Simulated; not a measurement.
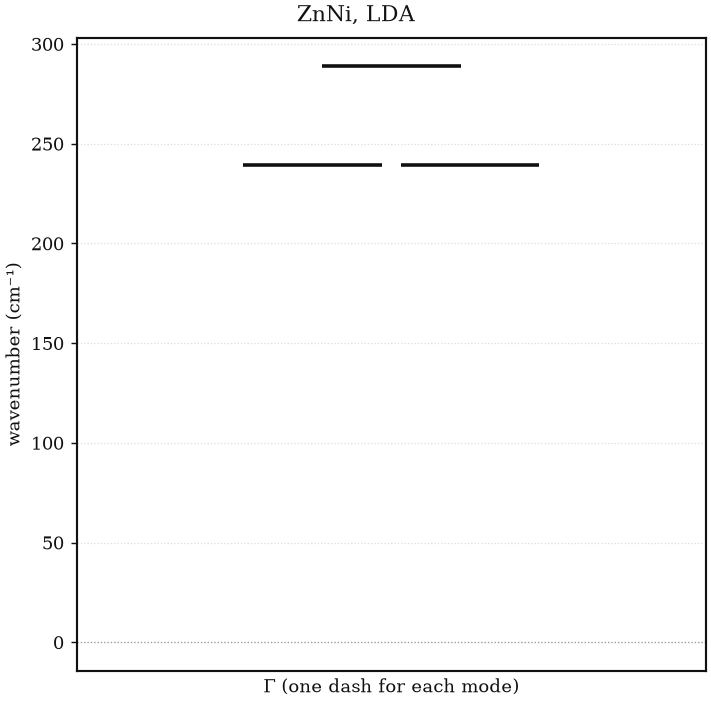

The plot gives the computed zone-centre optical phonon frequencies (the three acoustic modes are left out) for ZnNi, space group P4/mmm (No. 123).

The given structure:
```
CELL_PARAMETERS angstrom
2.61509 0.00000 0.00000
0.00000 2.61509 0.00000
0.00000 0.00000 3.17001
ATOMIC_POSITIONS crystal
Zn 0.50000 0.50000 0.50000
Ni 0.00000 0.00000 0.00000
```

Method: harmonic phonon frequencies at the zone centre with atoms at rest in the given cell, without the long-range term of polar modes, the three translations left out, imaginary frequencies are negative; plane waves with PAW datasets, Γ-centred k mesh. Level: LDA, no spin polarisation.

- wave cutoff: 420 eV
- k mesh: 16×16×14
- occupations: Fermi–Dirac
- smearing width: 0.15 eV
- volume relative to the relaxed cell: 0.98
- phonon method: linear response

This calculation gives: highest mode 288.8 cm⁻¹ and lowest optical mode 239.5 cm⁻¹.

Now the cell is compressed by 1.8 % in volume, to 10.65 Å³/atom. How do these quantities change?

The highest mode rises from 288.8 to 300.1 cm⁻¹ (+3.9 %) and the lowest optical mode rises from 239.5 to 248.2 cm⁻¹ (+3.6 %). The shift of the highest mode amounts to a Grüneisen parameter of 2.13.

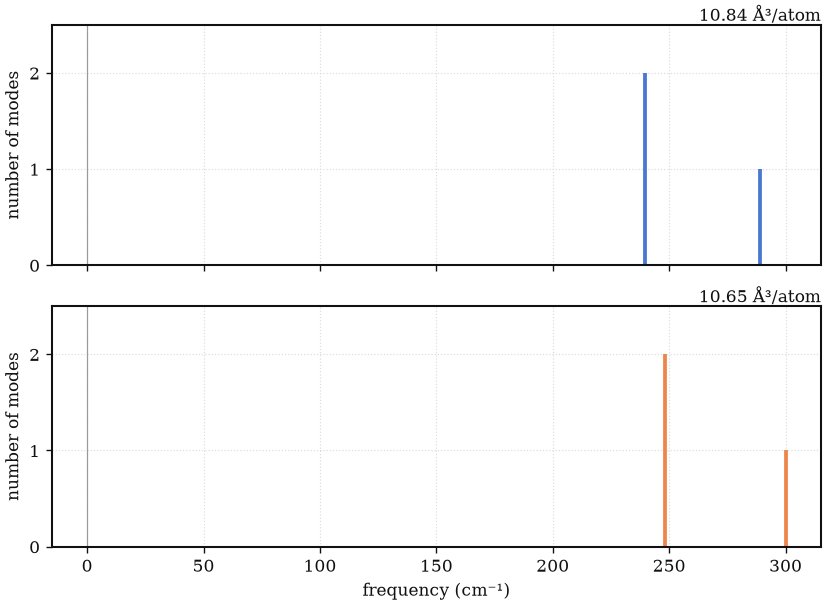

The two results together.

For both, limits of the calculation: metal sensitive to the k mesh; no spin polarisation, a magnetic state may lie lower.

Cost: two timed runs behind this (LDA phonon) needed 2 min of wall time each, on one thread of Arm Neoverse V2. Launch command: `dft run input.yaml --threads 1 --pin off --max-ram 3072MiB --backend cpu --events-out ev --progress --plain --runs-dir out`. The hosts were shared, and the program was a development build.
